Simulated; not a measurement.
A series of calculations on CsS

Part 1: Relaxation

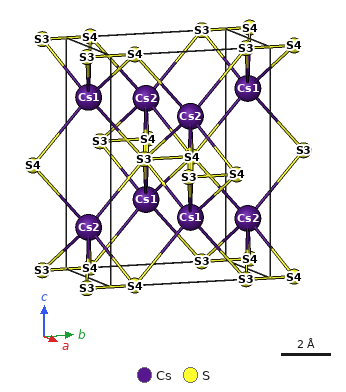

Starting structure of a crystal of CsS (set up in Immm). The picture is a ball-and-stick view of the conventional cell (2 times the calculation's cell), seen slightly off an axis. Lengths and directions refer to the drawn axes.

The calculation used an electronic-structure code, DFT PBE, scalar-relativistic, plane waves, PAW.

The input:
```yaml
crystal:
  lattice:
    - [-2.616, 3.496, 4.8075]
    - [2.616, -3.496, 4.8075]
    - [2.616, 3.496, -4.8075]
  atoms:
    - { symbol: Cs, position: [0.7813, 0.2813, 0.5] }
    - { symbol: Cs, position: [0.2187, 0.7187, 0.5] }
    - { symbol: S, position: [0.8495, 0.0, 0.8495] }
    - { symbol: S, position: [0.1505, 0.0, 0.1505] }
basis:
  ecutwfc: 420
kpoints:
  mp_grid: { grid: [6, 6, 6] }
hamiltonian:
  xc: pbe
scf:
  occupations: { method: gaussian, width: 0.02 }
output:
  forces: true
  stress: true
  eigenvalues: true
relax:
  adjacent_minimum: "off"
  f_tol: 0.005
  max_steps: 80
  cell: { stress_tol: 0.05 }
```

> What does the optimiser find from here?

The largest moves relative to the cell, 0.099 Å, are those of Cs1 and Cs2. Cs2 goes along +c. By element the largest moves are Cs 0.099 Å, S 0.048 Å. Cell: a 5.232 → 5.260 Å (+0.5 %), b 6.992 → 7.398 Å (+5.8 %), c 9.615 → 9.059 Å (−5.8 %). Volume +0.2 %. Near-neighbour distances that change, for instance: Cs1–S3 3.645 → 3.597 Å, S3–S4 2.105 → 2.131 Å. Bond angles that change, for instance: S3–Cs1–S4 84.2° → 94.1°, S3–Cs1–S4 104.1° → 100.4°. The space group stays Immm (No. 71). The energy falls by 9.6 meV per atom in 5 accepted moves (6 points after the start). Largest force component: 0.38 eV/Å at the start, 0.0013 eV/Å at the end. Pressure: 0.16 GPa at the start and 0.00 GPa at the end. At 1 point the geometry stayed and the basis and grid were re-selected for the new cell (energy shift of less than 0.05 meV per atom at most each time).

After the run, drawn alike:

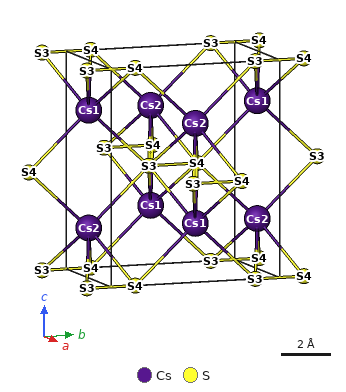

Part 2: Relaxation

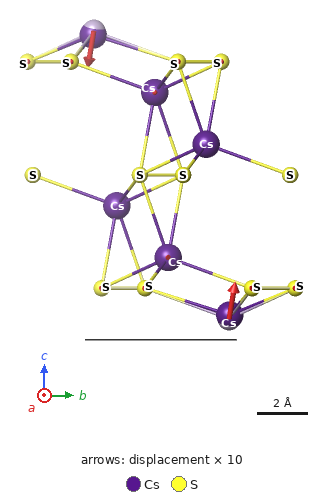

A relaxation of a slab of composition CsS (cut from the Immm phase). The starting structure is drawn faded, the final one solid; red arrows show the displacements, magnified 10 times.

A ball-and-stick model of the cell of the calculation, outlined in the plane, without the vacuum, seen along the a axis.

Case: (1 0 1) slab, atoms relaxed. The slab is the (1 0 1) face of CsS.

The calculation used DFT PBE, scalar-relativistic, plane waves, PAW. Settings: plane-wave cutoff 420 eV; k-point mesh 5 × 5 × 1; occupations gaussian; smearing width 0.05 eV; no spin polarisation; dipole correction; atoms relaxed in a fixed cell; force threshold 0.02 eV/Å; at most 60 steps.

**Which element moves most?**

Caesium: up to 0.16 Å, against 0.01 Å for sulfur.

**Describe the change and its energy.**

Over 2 geometry steps the energy falls by 27.6 meV per cell of the calculation. The largest force component goes from 0.14 to 0.014 eV/Å. The largest moves relative to the layer's centre, 0.16 Å, are those of Cs atoms. Largest moves by element: Cs 0.16 Å, S 0.01 Å. The cell stays as it was. Some distances before and after: Cs–S 3.518 → 3.418 Å, Cs–S 3.597 → 3.579 Å, Cs–S 3.597 → 3.603 Å, Cs–S 3.518 → 3.523 Å. Among the angles between lasting bonds that change: Cs–S–Cs 128.6° → 132.8°, S–Cs–S 128.6° → 132.8°, Cs–S–Cs 128.6° → 125.9°. The run took roughly 4 core-minutes on a shared host.

Part 3: A change

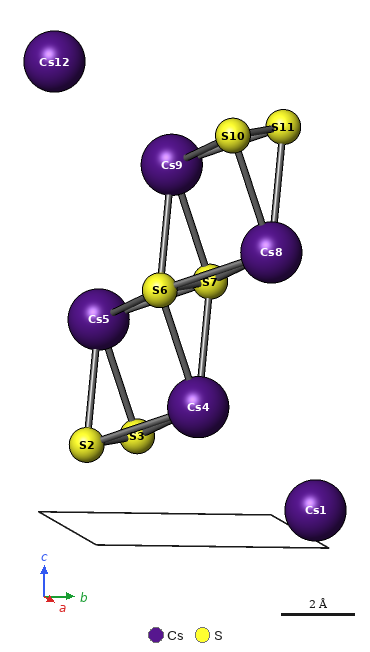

The starting point is a (1 0 1) slab of CsS as cut from the relaxed bulk. A ball-and-stick model of the cell of the calculation, outlined in the plane, without the vacuum, seen slightly off an axis.

Computed with DFT PBE, scalar-relativistic, plane waves, PAW. Set-up: plane-wave cutoff 420 eV; occupations gaussian; no spin polarisation. The k-mesh is chosen for each cell (6×6×6, 5×5×1). Smearing widths differ between the runs.

Change: The atoms of the slab are relaxed at the bulk's in-plane cell.

Input
```yaml
crystal:
  lattice:
    - [6.4122127985, 0.0, 0.0]
    - [2.1442773693, 6.0430577969, 0.0]
    - [0.0, 0.0, 26.5578217967]
  atoms:
    - { symbol: Cs, position: [0.954374056, 0.954374056, 0.2824026781] }
    - { symbol: S, position: [0.3961641118, 0.1081317868, 0.3287187195] }
    - { symbol: S, position: [0.1081317868, 0.3961641118, 0.3287187195] }
    - { symbol: Cs, position: [0.5499218426, 0.5499218426, 0.3750347608] }
    - { symbol: Cs, position: [0.2065220053, 0.2065220053, 0.4536839586] }
    - { symbol: S, position: [0.6483120612, 0.3602797361, 0.5] }
    - { symbol: S, position: [0.3602797361, 0.6483120612, 0.5] }
    - { symbol: Cs, position: [0.8020697919, 0.8020697919, 0.5463160414] }
    - { symbol: Cs, position: [0.4586699547, 0.4586699547, 0.6249652392] }
    - { symbol: S, position: [0.9004600105, 0.6124276854, 0.6712812805] }
    - { symbol: S, position: [0.6124276854, 0.9004600105, 0.6712812805] }
    - { symbol: Cs, position: [0.0542177413, 0.0542177413, 0.7175973219] }
basis:
  ecutwfc: 420
kpoints:
  mp_grid: { grid: [5, 5, 1] }
hamiltonian:
  xc: pbe
scf:
  occupations: { method: gaussian, width: 0.05 }
output:
  forces: true
  eigenvalues: true
relax:
  adjacent_minimum: "off"
  f_tol: 0.02
  max_steps: 60
efield:
  axis: 3
  dipole_correction: true
```

Question: Predict the response.

Answer: The surface energy (mean of the two faces) falls from 0.15 to 0.14 J/m². The top spacing, between the Cs and S2 planes, goes from 1.23 to 1.08 Å (−12.5 %), the bottom one (Cs to S2) from 1.23 to 1.08 Å (−12.5 %). The cell stays as it was. The largest moves relative to the layer's centre, 0.16 Å, are those of Cs1 and Cs12. Cs1 goes at 16° to the normal (+c side). Largest moves by element: Cs 0.16 Å, S 0.01 Å. Some distances before and after: Cs–S 3.518 → 3.418 to 3.523 Å, Cs–S 3.597 → 3.579 to 3.603 Å, S–S 2.131 → 2.131 to 2.136 Å.

Drawn alike, the variant:

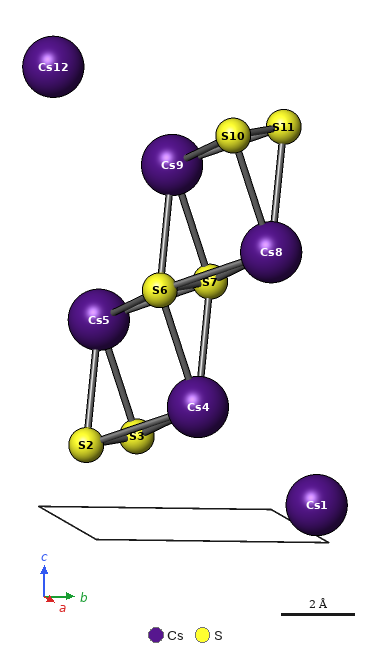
